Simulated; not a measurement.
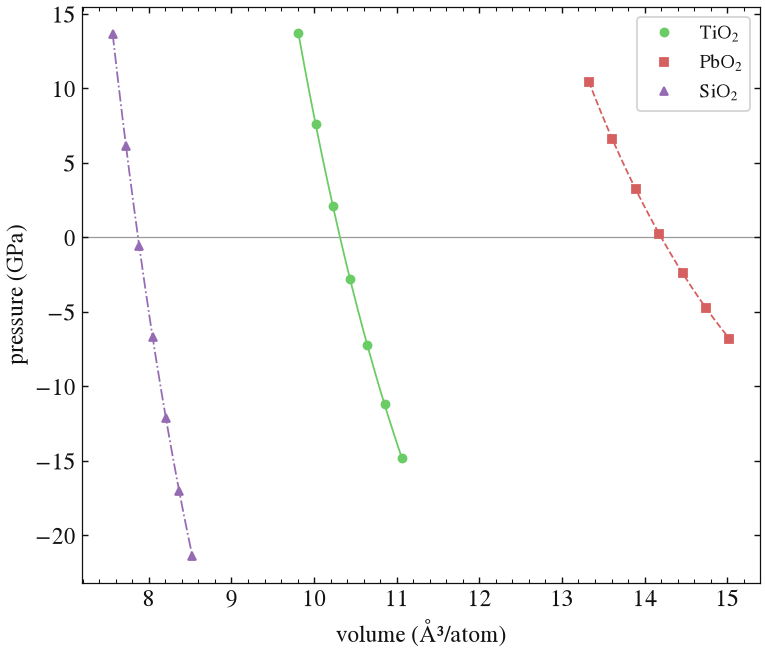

Figure. Pressure against volume, with one curve for each compound, for PbO₂, SiO₂ and TiO₂ (all in space group P4_2/mnm (No. 136)).

Settings that differ: TiO2: k mesh 6×6×9; PbO2: k mesh 6×6×8; SiO2: k mesh 6×6×10.

The fitted equilibrium volumes, smallest first, are SiO₂ 7.869, TiO₂ 10.314, PbO₂ 14.201 Å³/atom. The fitted bulk moduli, smallest first, are PbO₂ 139.2, TiO₂ 245.6, SiO₂ 315.6 GPa. For TiO₂, the pressure falls from 13.71 GPa at volume 9.81 Å³/atom to −14.80 GPa at 11.06 Å³/atom, and changes sign near 10.32 Å³/atom. For PbO₂, the pressure falls from 10.46 GPa at volume 13.32 Å³/atom to −6.80 GPa at 15.03 Å³/atom, and changes sign near 14.20 Å³/atom. For SiO₂, the pressure falls from 13.65 GPa at volume 7.5618 Å³/atom to −21.42 GPa at 8.5271 Å³/atom, and changes sign near 7.87 Å³/atom.

Calculation: all-electron LAPW DFT, no spin polarisation; energies at scaled volumes of the given cell, shape and fractions fixed, counted from the fit's minimum, third-order Birch-Murnaghan fit. Level: PBEsol.

- occupations: Fermi–Dirac
- smearing width: 0.05 eV
- potentials: all electron LAPW, scalar relativistic

Caveats: spin-orbit coupling left out, heavy elements (PbO2); the atomic fractions, and in a volume scan the shape, are frozen while scaling, which makes layered, chain and framework solids too stiff.

Timing: 3 timed runs behind this (PBEsol equation of state; inputs of 6 atoms) took 97 s to 3.4 min of wall time each, on 4 threads of various Arm Neoverse and Intel Xeon processors. The hosts were shared, so the times are rough. The program was a development build.
